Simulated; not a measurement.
System: GeSe (a slab or sheet, periodic in two directions).

Starting cell:
```
CELL_PARAMETERS angstrom
3.96270 0.00000 0.00000
0.00000 4.23370 0.00000
0.00000 0.00000 31.55810
ATOMIC_POSITIONS crystal
Ge 0.75000 0.59897 0.46161
Se 0.25000 0.01740 0.45880
Se 0.75000 0.51740 0.54120
Ge 0.25000 0.09897 0.53839
```

Input of one of the runs behind the figure:
```
crystal:
  lattice:
    - [3.9627012222, 0.0, 0.0]
    - [0.0, 4.2337019792, 0.0]
    - [0.0, 0.0, 43.0027678874]
  atoms:
    - { symbol: Ge, position: [0.75, 0.5989682014, 0.4032179354] }
    - { symbol: Se, position: [0.25, 0.0174006836, 0.4011530611] }
    - { symbol: Se, position: [0.75, 0.5174006836, 0.4616303768] }
    - { symbol: Ge, position: [0.25, 0.0989682014, 0.4595655025] }
    - { symbol: Ge, position: [0.75, 0.0989682014, 0.5404344975] }
    - { symbol: Se, position: [0.25, 0.5174006836, 0.5383696232] }
    - { symbol: Se, position: [0.75, 0.0174006836, 0.5988469389] }
    - { symbol: Ge, position: [0.25, 0.5989682014, 0.5967820646] }
  periodic: [true, true, false]
basis:
  ecutwfc: 420
kpoints:
  mp_grid: { grid: [8, 6, 1] }
  band_path:
    path:
      - [0, 0, 0]
      - [0.5, 0, 0]
      - [0.5, 0.5, 0]
      - [0, 0.5, 0]
      - [0, 0, 0]
      - [0.5, 0.5, 0]
    npoints: 8
hamiltonian:
  xc: pbe
  dispersion: d3bj
scf:
  occupations: { method: gaussian, width: 0.02 }
output:
  forces: true
  stress: true
  eigenvalues: true
  write_density: true
  write_potential: true
  elf: true
  volumetric_format: npy
relax:
  adjacent_minimum: "off"
  f_tol: 0.01
  max_steps: 50
  constraints: [{ sites: [0, 4], fix: xy }]
```

Launched with:
```bash
dft run input.yaml --threads 4 --pin off --max-ram 10240MiB --backend cpu --events-out ev --progress --plain --runs-dir out
```

Method: two copies of the given sheet stacked at its own cell, the upper one shifted in fractions of a and b and turned or not by 180 degrees, heights relaxed, the binding energy counts from two free sheets, negative where bound, plane waves with PAW datasets, Γ-centred k mesh. Level: PBE with D3(BJ), no spin polarisation.

- wave cutoff: 420 eV
- k mesh: 8×6×1
- occupations: Gaussian
- smearing width: 0.02 eV
- boundary: isolated

What does the calculation give for the binding energy of the bilayer in each stacking? The cases: shift (0, 0); shift (0.5, 0.5); shift (0.5, 0); shift (0, 0.5); turned, shift (0, 0); turned, shift (0.5, 0.5); turned, shift (0.5, 0); turned, shift (0, 0.5).

The lowest is turned, shift (0.5, 0.5), at −31.19 meV/Å²; the next, shift (0.5, 0), is 0.21 meV/Å² higher.

```csv
stacking,binding energy of the bilayer (meV/Å²),distance between centres (Å),gap on sampled points (eV)
"shift (0, 0)",-29.61,5.800,1.007
"shift (0.5, 0.5)",-20.69,6.033,0.875
"shift (0.5, 0)",-30.98,5.578,1.107
"shift (0, 0.5)",-28.95,5.629,1.032
"turned, shift (0, 0)",-28.53,5.678,0.970
"turned, shift (0.5, 0.5)",-31.19,5.570,0.990
"turned, shift (0.5, 0)",-26.50,5.853,0.922
"turned, shift (0, 0.5)",-23.20,5.930,0.975
```

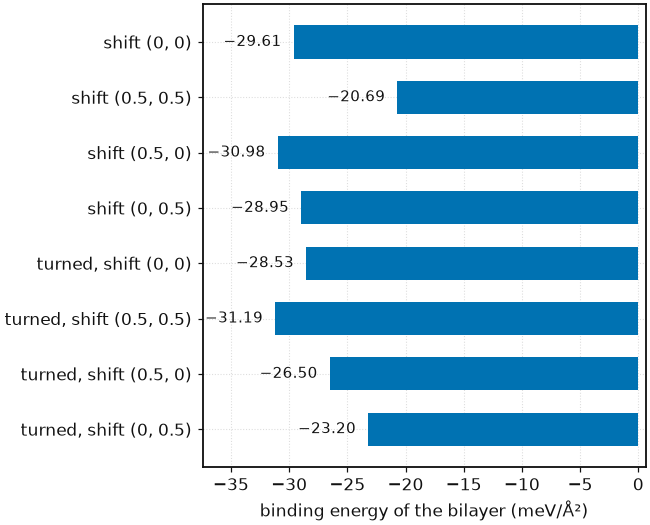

Note: gap smaller between mesh points; symmetry narrowed by constraints; xc potential rough in thin density.

Cost: 8 of the runs behind this (PBE+D3(BJ) relaxation; inputs of 8 atoms) needed 86 s to 1.8 min of wall time each (median 98 s), on 4 threads of Intel Xeon 6975P-C (Granite Rapids). The hosts were shared, so the times are rough. The program was a development build.
